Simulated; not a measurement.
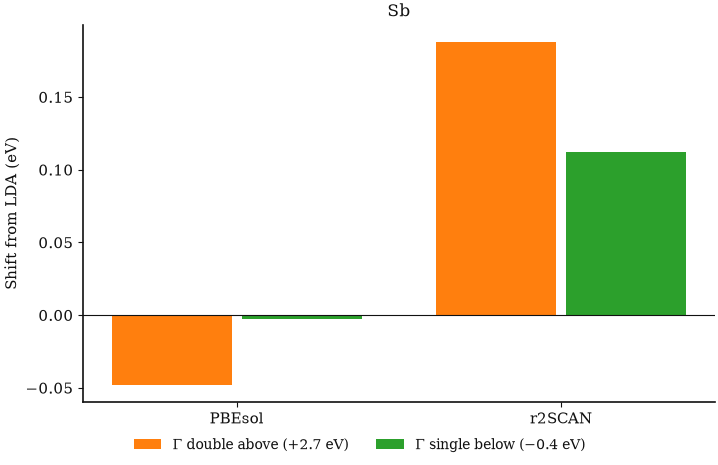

Levels near the Fermi level of Sb, space group I4/mcm (No. 140), 4 atoms in the primitive cell (a = 8.060 Å, c = 4.051 Å (tetragonal axes)), a metal, by three methods on one cell, as shifts from LDA. Each level is counted from the Fermi level of its run and named by k point, degeneracy (spin aside) and side; the legend gives its LDA energy.

### Which method departs most from LDA, and how?

r2SCAN: it moves Γ double above by +0.19 eV and Γ single below by +0.11 eV. At these levels the other method stays within 0.05 eV of LDA.

| method | Γ double above (eV) | Γ single below (eV) |
| --- | --- | --- |
| LDA | 2.66 | −0.38 |
| PBEsol | 2.61 | −0.38 |
| r2SCAN | 2.85 | −0.27 |

Settings. LDA: all-electron LAPW, 7×7×7 k mesh, Fermi-Dirac smearing of 0.05 eV. PBEsol: all-electron LAPW, 7×7×7 k mesh, Fermi-Dirac smearing of 0.05 eV. r2SCAN: all-electron LAPW, 7×7×7 k mesh, Fermi-Dirac smearing of 0.05 eV. No run carries moments or holds spin-orbit coupling.

Spin-orbit coupling is left out, which matters for Sb. The k mesh is thin for a metal, so its Fermi level is uncertain. This isn't the form of Sb at room conditions, which is rhombohedral. The Fermi levels are those of this mesh and smearing.

Wall-clock times with 4 atoms in the input: PBEsol single point, 27 s; LDA band structure, 40 s; r2SCAN band structure, 43 s. They ran on 2 threads of Arm Neoverse V1. Launch command: `dft run input.yaml --threads 2 --pin off --max-ram 8192MiB --backend cpu --events-out ev --progress --plain --runs-dir out`. This isn't a like-for-like benchmark. The hosts were shared, so the times are rough. The program was a development build.
